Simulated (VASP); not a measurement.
**NdH$_{2}$: 7 runs along one coordinate**

System: NdH$_{2}$ (3 atoms in the cell).
Method: Kohn-Sham DFT of a periodic cell, PBE, VASP PAW PBE potentials, recommended, spin-polarised (VASP 6.6.1).

The 7 runs differ only in the geometry, by an even scaling of the cell at fixed fractional positions. The structure derives from an entry of the Crystallography Open Database.

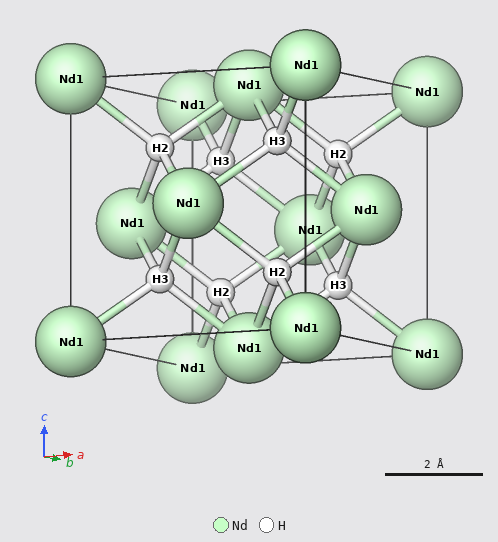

Figure 1. The structure of run 4 (ball-and-stick view of the cell 4 times as large as that of the calculation, set on its symmetry axes, seen at an oblique angle; atoms are numbered from 1 in the order of the input).

**INCAR of run 4**
```
PREC = Accurate
ENCUT = 520
EDIFF = 1E-7
ISMEAR = -1
SIGMA = 0.05
LREAL = False
LASPH = True
NELM = 100
ALGO = Normal
ISIF = 2
LWAVE = False
LCHARG = False
ISPIN = 2
MAGMOM = 3 0 0
LORBIT = 11
LMAXMIX = 6
GGA = PE
NBANDS = 19
```

**KPOINTS of run 4**
```
Automatic mesh
0
Gamma
  8 8 8
```

**POSCAR of run 4**
```
NdH2
1.0
    0.0000000000      2.7350000000      2.7350000000
    2.7350000000      0.0000000000      2.7350000000
    2.7350000000      2.7350000000      0.0000000000
Nd H
1 2
Direct
    0.0000000000      0.0000000000      0.0000000000
    0.7500000000      0.7500000000      0.7500000000
    0.2500000000      0.2500000000      0.2500000000
```

Command:
```bash
cat potpaw_PBE.64/Nd/POTCAR potpaw_PBE.64/H/POTCAR > POTCAR
mpirun -np 1 vasp_std > vasp.out
```

Run 2 has the same physical settings and fractional positions; its lattice vectors (Å) are:
```
   0.000000    2.698036    2.698036
   2.698036    0.000000    2.698036
   2.698036    2.698036    0.000000
```

**Results, with one run withheld**

| run | volume per atom (Å³) | free energy per atom, from the lowest run given (meV) | pressure (GPa) |
| --- | --- | --- | --- |
| 1 | 12.821 | 20.04 | 5.53 |
| 2 | 13.093 | ? | ? |
| 3 | 13.366 | 5.52 | 2.64 |
| 4 | 13.639 | 1.73 | 1.38 |
| 5 | 13.912 | 0.00 | 0.24 |
| 6 | 14.185 | 0.15 | −0.76 |
| 7 | 14.457 | 1.97 | −1.71 |

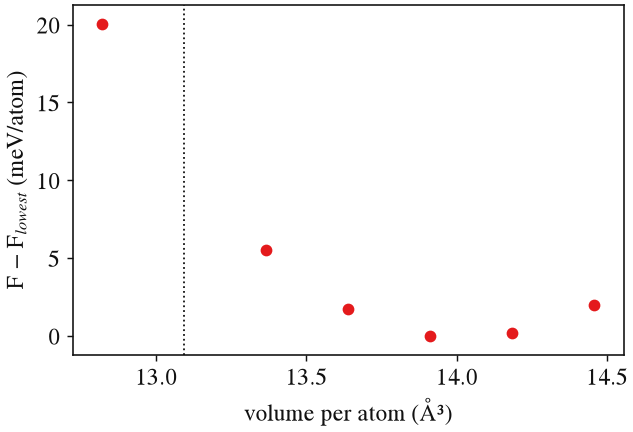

Figure 2. Free energy per atom of the runs given; the dotted line marks run 2.

What should run 2 give?

A cubic polynomial in V^(−2/3) (the Birch–Murnaghan form), fitted to the 6 runs given, misses them by at most 0.01 meV per atom. With x = V^(−2/3) − 0.17455 Å⁻², it reads F = 1.0733 + 939.92 x + 1.7955e+05 x² − 95269 x³ (meV per atom). At run 2 it gives 11.56 meV per atom, and the run itself gives 11.55. The slope of the fit gives a pressure −dF/dV of 4.25 GPa there, and the run prints 4.02 GPa. The two needn't agree exactly: the fit is approximate, and the printed stress carries an error of its own. The fit has its minimum at 14.026 Å³ per atom, where V d²F/dV² gives 54.1 GPa: the bulk modulus at this level, since symmetry fixes the shape and the positions.

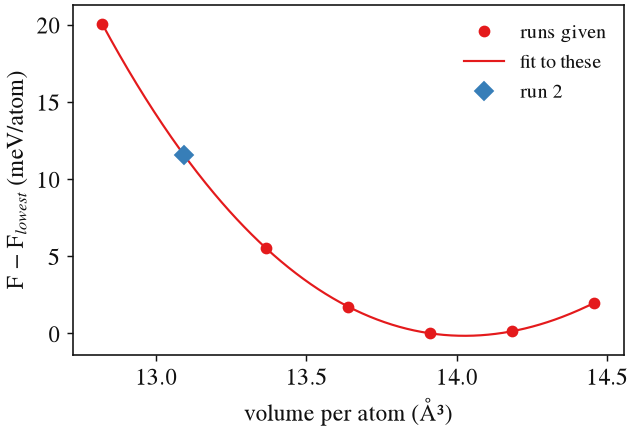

Figure 3. The fit and the withheld run.

**OSZICAR and lines of OUTCAR (run 2)**
```
N       E                     dE             d eps       ncg     rms          rms(c)
DAV:   1     0.100714432231E+03    0.10071E+03   -0.60548E+03  2749   0.208E+03
DAV:   2    -0.430397442060E+01   -0.10502E+03   -0.91623E+02  3330   0.259E+02
DAV:   3    -0.164266938370E+02   -0.12123E+02   -0.11726E+02  3500   0.123E+02
DAV:   4    -0.168858046153E+02   -0.45911E+00   -0.45139E+00  4192   0.163E+01
DAV:   5    -0.168997059576E+02   -0.13901E-01   -0.13886E-01  3098   0.220E+00    0.387E+01
DAV:   6    -0.319984478904E+02   -0.15099E+02   -0.62260E+01  3133   0.141E+02    0.717E+01
DAV:   7    -0.152287847599E+02    0.16770E+02   -0.10505E+02  3072   0.897E+01    0.299E+01
DAV:   8    -0.151391720981E+02    0.89613E-01   -0.21148E+00  3673   0.162E+01    0.112E+01
DAV:   9    -0.152383904577E+02   -0.99218E-01   -0.17667E-01  3449   0.479E+00    0.571E+00
DAV:  10    -0.152239334200E+02    0.14457E-01   -0.45461E-02  3737   0.273E+00    0.249E+00
DAV:  11    -0.152178902644E+02    0.60432E-02   -0.19563E-02  3463   0.193E+00    0.107E+00
DAV:  12    -0.152208434705E+02   -0.29532E-02   -0.10017E-02  3790   0.127E+00    0.599E-01
DAV:  13    -0.152217157240E+02   -0.87225E-03   -0.62296E-03  3345   0.832E-01    0.438E-01
DAV:  14    -0.152219804015E+02   -0.26468E-03   -0.20928E-03  3134   0.382E-01    0.188E-01
DAV:  15    -0.152220469602E+02   -0.66559E-04   -0.17369E-04  3353   0.141E-01    0.818E-02
DAV:  16    -0.152220514831E+02   -0.45229E-05   -0.38113E-05  3326   0.494E-02    0.278E-02
DAV:  17    -0.152220517173E+02   -0.23424E-06   -0.26757E-06  3590   0.173E-02    0.108E-02
DAV:  18    -0.152220516826E+02    0.34722E-07   -0.29854E-06  3326   0.176E-02    0.633E-03
DAV:  19    -0.152220516248E+02    0.57787E-07   -0.19781E-07  2084   0.482E-03
   1 F= -.15222052E+02 E0= -.15215990E+02  d E =-.121238E-01  mag=     3.7667
[... from OUTCAR:]
  free energy    TOTEN  =       -15.22205162 eV
  energy without entropy =      -15.20992778  energy(sigma->0) =      -15.21598970
 E-fermi :   4.1281     XC(G=0):  -9.9694     alpha+bet :-11.8331
  free  energy   TOTEN  =       -15.2220516248 eV
  energy  without entropy=      -15.2099277764  energy(sigma->0) =      -15.21598970
```

Wall times with 3 atoms in the input: PBE single point, 48 s; PBE equation of state (6 runs), 40 to 60 s each. They ran on one MPI rank of AMD EPYC 9R45 (Zen 5). Each time covers all that its run computed. The hosts were shared with other jobs, which can slow a run.
